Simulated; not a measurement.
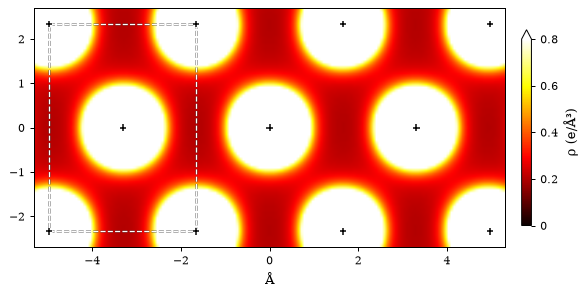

The valence charge density (pseudo) on a plane through atoms (crosses mark nuclei in the plane).

Method: DFT, PAW plane waves, PBE.

Candidates:
A. Nb, a = 3.31 Å, b = 3.31 Å, c = 3.31 Å, α = 90.00°, β = 90.00°, γ = 90.00°. Space group Im-3m; computed without spin polarisation.
B. LaGeAu, a = 4.53 Å, b = 4.53 Å, c = 8.16 Å, α = 90.00°, β = 90.00°, γ = 120.00°. Space group P6₃mc.

Question: Which system is this?

Answer: Candidate A: Nb on the (011) plane of the conventional cell, which holds Nb. Nb–Nb (2.87 Å): ρ at the midpoint is about 0.28 e/Å³.

Time and hardware: of two timed runs behind this, the shorter took 6.6 s of wall time and the longer 3.2 min, on 2 threads (processor not recorded). The program was a development build.
